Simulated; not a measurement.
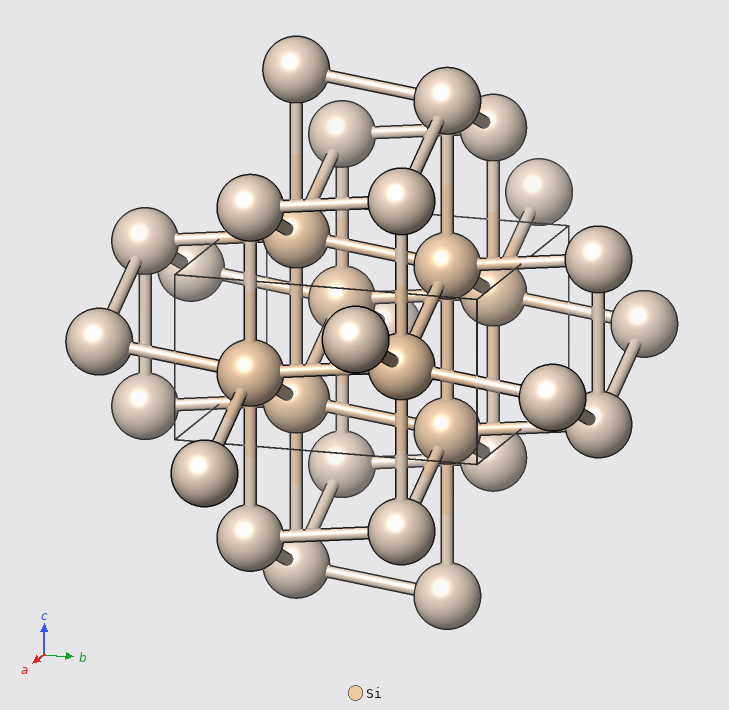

Crystal structure, ball-and-stick style, seen slightly off an axis. The conventional unit cell is drawn as a box. Atoms of adjacent cells appear where they bond to atoms in the box, in fainter colours.

The cell is given by a = 4.502 Å, b = 4.737 Å, c = 2.550 Å, α = 90.00°, β = 90.00°, γ = 90.00°.

Bonds shown: Si–Si up to 2.58 Å (cut-off distances).

### Determine the atoms per cell.

4 (silicon), counting shared atoms by their share.

### State the lattice type.

Body-centred orthorhombic.

### Name the space group.

Imma (No. 74), with Si on 4e.

The structure comes from a structure as deposited in the Crystallography Open Database. Earlier steps of the study may have refined or changed the cell and positions. The program was used for an electronic-structure calculation on it.

At this level of theory the cell isn't at rest (compressed, at 16 GPa), so its distances can differ from those at equilibrium, the more so the softer the solid.

Timing: the run behind this (2 atoms in its input) needed 3.9 s on 2 threads of Arm Neoverse V1, with a peak memory of 0.38 GiB. The command was `dft run input.yaml --threads 2 --pin off --max-ram 5120MiB --backend cpu --events-out ev --progress --plain --runs-dir out`. The host was shared, and the program was a development build.
